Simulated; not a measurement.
System: Cu, space group P6_3/mmc (No. 194).

The given structure:
```
CELL_PARAMETERS angstrom
2.52059 0.00000 0.00000
-1.26030 2.18290 0.00000
0.00000 0.00000 4.11652
ATOMIC_POSITIONS crystal
Cu 0.33333 0.66667 0.25000
Cu 0.66667 0.33333 0.75000
```

Displacement pattern for amplitude 1 (x, y, z for each atom, in the order of the cell):
```json
{"atom": "Cu1", "x": "0.00", "y": "0.00", "z": "1.00"}
{"atom": "Cu2", "x": "0.00", "y": "0.00", "z": "-1.00"}
```

Calculation: a normal mode of the cell frozen into a crystal at growing amplitude, by plane-wave density functional theory with PAW datasets, free energies less that of the undisturbed cell, pressure positive in compression; scalar-relativistic. Level: PBEsol, no spin polarisation.

| setting | value |
| --- | --- |
| wave cutoff | 420 eV |
| k mesh | 30×30×14 |
| occupations | Gaussian |
| smearing width | 0.15 eV |
| k shift | (0, 0, 0) (mesh steps) |
| start | relaxed |

The points at mode amplitude −0.09, −0.03, 0.06 and 0.12 follow from computed ones by symmetry.

Predict the energy change, force along the mode and pressure against mode amplitude. The mode amplitude takes the values −0.120, −0.090, −0.060, −0.030, 0.000, 0.015, 0.030, 0.045, 0.060, 0.075, 0.090, 0.105, 0.120 Å.

The energy rises on both sides of the starting structure, which is therefore the lowest of these points. The energy change is 244.5 meV/cell at mode amplitude −0.120 Å and 244.5 meV/cell at 0.120 Å; the lowest computed point is at mode amplitude 0.000 Å (0.0 meV/cell), and no other minimum shows. The force along the mode falls from 4.27 eV/Å at mode amplitude −0.120 Å to −4.27 eV/Å at 0.120 Å, and changes sign near 0.000 Å. The pressure goes from 6.674 GPa at mode amplitude −0.120 Å to 6.674 GPa at 0.120 Å, not monotonically, with a low of −0.032 GPa at 0.000 Å.

| mode amplitude, largest move (Å) | energy change (meV/cell) | force along the mode (eV/Å) | pressure (GPa) |
| --- | --- | --- | --- |
| −0.120 | 244.5 | 4.27 | 6.674 |
| −0.090 | 134.7 | 3.07 | 3.700 |
| −0.060 | 59.0 | 1.99 | 1.614 |
| −0.030 | 14.6 | 0.98 | 0.377 |
| 0.000 | 0.0 | 0.00 | −0.032 |
| 0.015 | 3.6 | −0.49 | 0.070 |
| 0.030 | 14.6 | −0.98 | 0.377 |
| 0.045 | 33.0 | −1.48 | 0.891 |
| 0.060 | 59.0 | −1.99 | 1.614 |
| 0.075 | 92.8 | −2.52 | 2.549 |
| 0.090 | 134.7 | −3.07 | 3.700 |
| 0.105 | 185.1 | −3.66 | 5.073 |
| 0.120 | 244.5 | −4.27 | 6.674 |

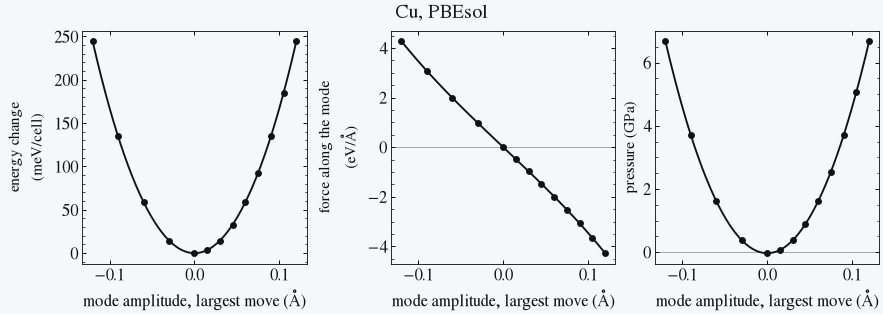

Run times: 9 of the runs behind this (PBEsol single point; inputs of 2 atoms) needed 17 to 40 s of wall time each (median 29 s), on 1 to 2 threads of Arm Neoverse V1 or Intel Xeon at 2.5 GHz (Skylake/Cascade Lake). Launch command of the longest: `dft run input.yaml --threads 2 --pin off --max-ram 5120MiB --backend cpu --events-out ev --progress --plain --runs-dir out`. The hosts were shared with other jobs. The program was a development build.
